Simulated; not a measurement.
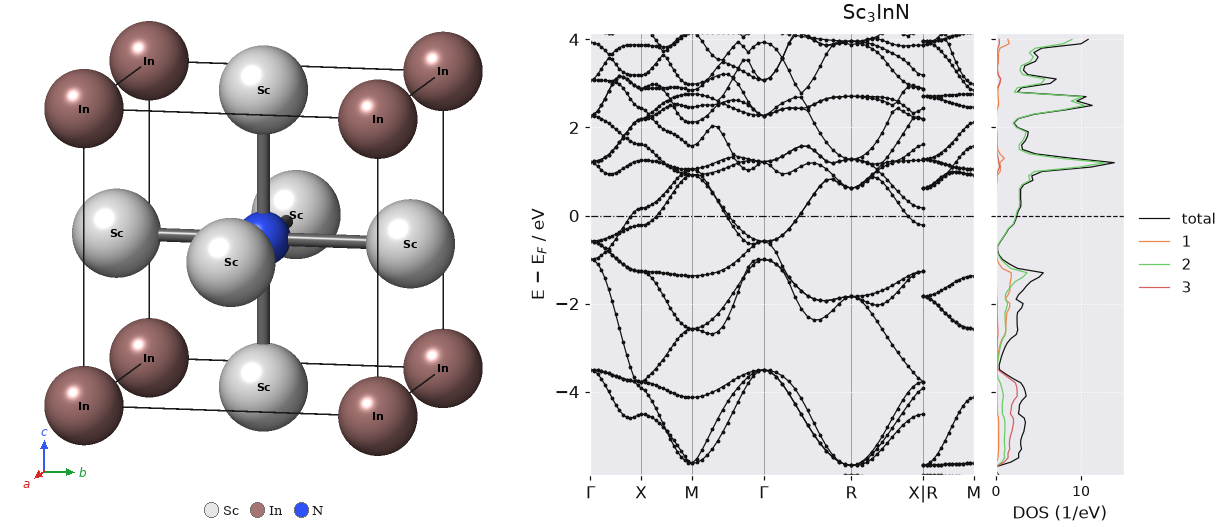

Band structure and density of states, beside the structure. Energies are counted from the Fermi level. The partial curves are projected on Löwdin-orthogonalised atomic shells.

The material is Sc3InN, space group Pm-3m, 5 atoms in the cell.

Computed with an electronic-structure code: DFT r2SCAN, scalar-relativistic, plane waves, PAW, no spin polarisation, 8×8×8 k mesh, Gaussian smearing of 0.1 eV.

> The numbered curves are projections. Which is which? The candidates: In, N, Sc.

1 is In; 2 is Sc; 3 is N.

> Metal, semiconductor or insulator?

A metal: 2 bands cross the Fermi level along this path.

The electron count is odd and the run has no spin polarisation, so a magnetic state may lie lower.

Timing: the r2SCAN single point behind this (5 atoms in its input) took 81 s of wall time on one thread of Arm Neoverse V2. The host was shared, so the time is rough. The program was a development build.
